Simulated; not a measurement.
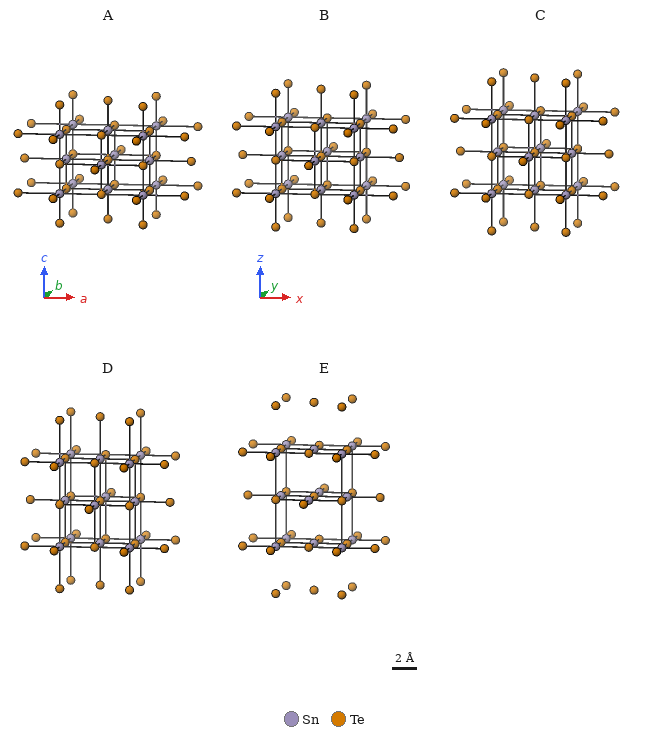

A scan of solid SnTe (Fm-3m) along one coordinate. x, y and z are the Cartesian axes of the input. The picture is a ball-and-stick view of the conventional cell (4 times the calculation's cell), seen along the b axis, with a slight tilt. Lengths and directions refer to the drawn axes.

Level of theory: DFT PBE, scalar-relativistic, plane waves, PAW. Set-up: plane-wave cutoff 420 eV; k-point mesh 10 × 10 × 10; occupations gaussian; smearing width 0.03 eV; no spin polarisation. Energies (free energies at the smearing named) are counted from the cell as listed in its source, which wasn't relaxed.

Q: Which coordinate changes from frame to frame?

A: The ratio of the cell's length along z to its lengths across, counted as 1 for the reference, is changed at fixed volume (a tetragonal or Bain path), with the atoms kept at their fractional coordinates. In the frames the relative ratio is 0.707 (A), 0.85 (B), 1.00 (C), 1.20 (D), 1.414 (E). Their energies are 1158 meV/atom, 261 meV/atom, 0 meV/atom, 224 meV/atom, 633 meV/atom.

Cost: 8 of the runs behind this (PBE single point; inputs of 2 atoms) needed 4.6 to 13 s of wall time each (median 6.2 s), on one thread of Arm Neoverse V1 or virtual AMD Turin (Zen 5). The hosts were shared with other jobs. The program was a development build.
